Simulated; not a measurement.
# A series of single points on WS$_{2}$

System: WS$_{2}$ (P6₃/mmc, 6 atoms in the cell).
Method: DFT PBE+D3(BJ), scalar-relativistic, plane waves, PAW, no spin polarisation.

The 5 runs differ only in the geometry, by a strain of the cell at fixed fractional positions. Against run 3, the strain is εzz = η. The structure derives from an entry of the Crystallography Open Database.

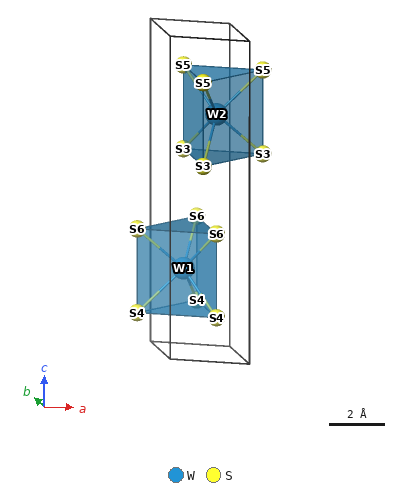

Figure 1. The structure of run 3 (polyhedral view of the cell of the calculation, seen slightly off an axis; polyhedra are completed across the faces of the cell; atoms are numbered from 1 in the order of the input). An atom can appear more than once, as a periodic image.

**Input of run 3**
```yaml
crystal:
  lattice:
    - [3.0280379359, 0.0, 0.0]
    - [-1.5140189679, 2.6223577761, 0.0]
    - [0.0, 0.0, 12.1399091344]
  atoms:
    - { symbol: W, position: [0.3333333333, 0.6666666667, 0.25] }
    - { symbol: W, position: [0.6666666667, 0.3333333333, 0.75] }
    - { symbol: S, position: [0.3333333333, 0.6666666667, 0.6202874207] }
    - { symbol: S, position: [0.6666666667, 0.3333333333, 0.1202874207] }
    - { symbol: S, position: [0.3333333333, 0.6666666667, 0.8797125793] }
    - { symbol: S, position: [0.6666666667, 0.3333333333, 0.3797125793] }
basis:
  ecutwfc: 420
kpoints:
  mp_grid: { grid: [12, 12, 4] }
hamiltonian:
  xc: pbe
  dispersion: d3bj
scf:
  occupations: { method: gaussian, width: 0.05 }
output:
  forces: true
  stress: true
  eigenvalues: true
```

Command:
```bash
dft run input.yaml --threads 2 --pin off --max-ram 5120MiB --backend cpu --events-out ev --progress --plain --runs-dir out
```

Lattice vectors (Å) and fractional positions of run 3:
```
   3.028038    0.000000    0.000000
  -1.514019    2.622358    0.000000
   0.000000    0.000000   12.139909
W   0.333333  0.666667  0.250000
W   0.666667  0.333333  0.750000
S   0.333333  0.666667  0.620287
S   0.666667  0.333333  0.120287
S   0.333333  0.666667  0.879713
S   0.666667  0.333333  0.379713
```

Run 4 differs from it as follows:
```diff
-    - [0.0, 0.0, 12.1399091344]
+    - [0.0, 0.0, 12.6255054998]
```

**Results, with one run withheld**

| run | strain parameter η (%) | free energy per atom, from the lowest run given (meV) | pressure (GPa) | gap on the mesh (eV) |
| --- | --- | --- | --- | --- |
| 1 | −8.0000 | 235.25 | 40.61 | 0.41 |
| 2 | −4.0000 | 78.43 | 26.99 | 0.70 |
| 3 | 0.0000 | 0.00 | 15.95 | 0.95 |
| 4 | 4.0000 | ? | ? | ? |
| 5 | 8.0000 | 28.72 | −0.07 | 0.97 |

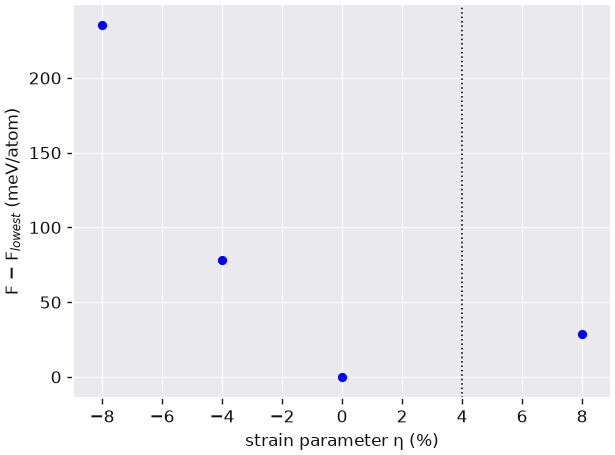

Figure 2. Free energy per atom of the runs given; the dotted line marks run 4.

Estimate the energy of run 4 from the others.

A quadratic polynomial in the coordinate, fitted to the 4 runs given, misses them by at most 3.61 meV per atom. With x = η + 1.0000, it reads F = 12.188 − 16.99 x + 2.0975 x² (meV per atom). At run 4 it gives −20.32 meV per atom, and the run itself gives −12.91. The fit has its minimum at η = 3.0501 %. The gap on the mesh lies between 0.41 eV (run 1) and 1.14 eV (run 4); run 4 has 1.14 eV. These are gaps of this functional on this mesh, which can miss the band edges; they aren't the measured gap.

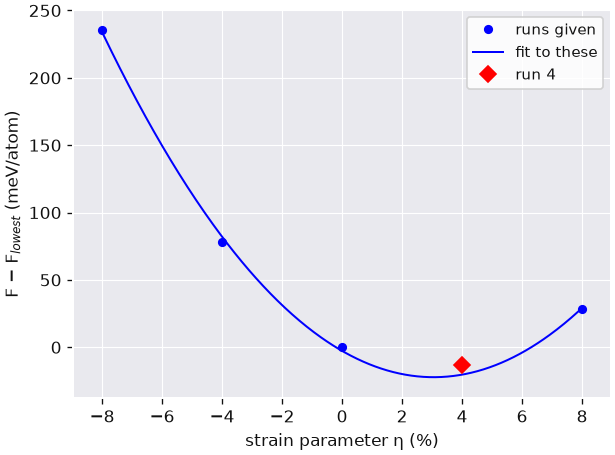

Figure 3. The fit and the withheld run.

**Output, shortened to warnings, some set-up lines, iterations and results (run 4)**
```
Basis set: ecut = 420 eV, 1915 PW (Γ), exchange–correlation on 48×48×180 points (8 copies of the dense FFT grid, shifted against one another)
Symmetry: 24 space group operations
k-points: 57 of 576
Initial density: superposition of atomic densities (neutral atoms: chi_scale 0, normalization atom), corrected by the library's trained network
[...]
SCF iter   1: F=—  HF=-24384.949584 eV  |F-HF|=—  |Δ(HF+E_count)|=         —  Δρ=5.99e-3  dr2=1.86e-2  ethr=1.77e-3  ⟨swp⟩=6.4  Hψ=8600  notcnv=0
SCF iter   2: F=—  HF=-24384.953833 eV  |F-HF|=—  |Δ(HF+E_count)|=   4.25e-3  Δρ=2.95e-3  dr2=3.04e-3  ethr=3.57e-5  ⟨swp⟩=2.2  Hψ=3118  notcnv=0  defer=4
SCF iter   3: F=—  HF=-24384.957630 eV  |F-HF|=—  |Δ(HF+E_count)|=   3.80e-3  Δρ=4.47e-4  dr2=2.44e-4  ethr=5.85e-6  ⟨swp⟩=2.0  Hψ=2519  notcnv=0  defer=4
SCF iter   4: F=—  HF=-24384.957698 eV  |F-HF|=—  |Δ(HF+E_count)|=   6.87e-5  Δρ=2.06e-4  dr2=1.22e-4  ethr=4.70e-7  ⟨swp⟩=2.1  Hψ=2719  notcnv=0  defer=4
SCF iter   5: F=—  HF=-24384.957687 eV  |F-HF|=—  |Δ(HF+E_count)|=   1.17e-5  Δρ=5.45e-5  dr2=6.12e-6  ethr=2.35e-7  ⟨swp⟩=2.0  Hψ=2390  notcnv=0  defer=4
SCF iter   6: F=—  HF=-24384.957771 eV  |F-HF|=—  |Δ(HF+E_count)|=   8.41e-5  Δρ=6.69e-6  dr2=9.24e-8  ethr=1.92e-10  ⟨swp⟩=8.6  Hψ=10202  notcnv=0
SCF iter   7: F=-24384.957771 eV  HF=-24384.957771 eV  |F-HF|=2.36e-10  |Δ(HF+E_count)|=   7.35e-9  Δρ=6.21e-7  dr2=2.36e-10  ethr=1.78e-10  ⟨swp⟩=2.9  Hψ=6596  notcnv=0
SCF 1 converged in 7 iterations: F = -24384.957771 eV  dr2 = 2.36e-10
SCF converged after 7 iterations
Free energy (F): -24384.957771 eV
Harris-Foulkes:  -24384.957771 eV  (|F-HF|=2.36e-10)
Internal energy: -24384.957771 eV  (E = F + TS)
E sigma→0 (E₀):  -24384.957771 eV
Fermi energy:    12.776300 eV
--- Per-component energies (eV) ---
  E_band       = -321.823582
  E_kinetic    = 1342.262513
  E_local      = -3513.567419  (includes V_loc(G=0)·N_el)
  E_nonlocal   = 115.167075
  E_hartree    = 1420.043543
  E_xc         = -928.064064
  E_vxc        = -835.114362  (∫ρ·V_xc dr)
  E_paw        = -19526.712573  (= ΣΔE_a)
  E_vpaw       = -270.658680  (= ΣTr[D̂ρ^β])
  E_aug_tail   = -0.000124  (compensation charges beyond the density's cutoff)
  E_ewald      = -3291.362075
  E_disp       = -2.724648  (pairwise vdW)
  E_smearing   = -0.000000  (= −TS)
  E_closure    = 0.000000  (closes the sum)
  Σ components = -24384.957771   (vs F -24384.957771, Δ=0.00e0)
--- Forces (eV/Å), atoms counted from 1 ---
  atom   1  W      0.00000000    -0.00000000    -0.00000000
  atom   2  W      0.00000000    -0.00000000     0.00000000
  atom   3  S     -0.00000000     0.00000000     0.25625511
  atom   4  S      0.00000000     0.00000000     0.25625511
  atom   5  S     -0.00000000     0.00000000    -0.25625511
  atom   6  S      0.00000000     0.00000000    -0.25625511
  max |Σ_I F_I| component: 5.55e-17 eV/Å
--- Stress (GPa, compression-positive) ---
       12.574915      -0.000000      -0.000000
       -0.000000      12.574915       0.000000
       -0.000000       0.000000      -4.001943
  P = ⅓ Tr σ = 7.0493 GPa (70.493 kbar)
```

Notes: Spin–orbit coupling is left out, which matters for W.

Run times: 5 timed runs behind this (PBE+D3(BJ) single point; inputs of 6 atoms) needed 3.7 to 4.8 s of wall time each (median 4.1 s), on 2 threads of Arm Neoverse V2. The hosts were shared, and the program was a development build.
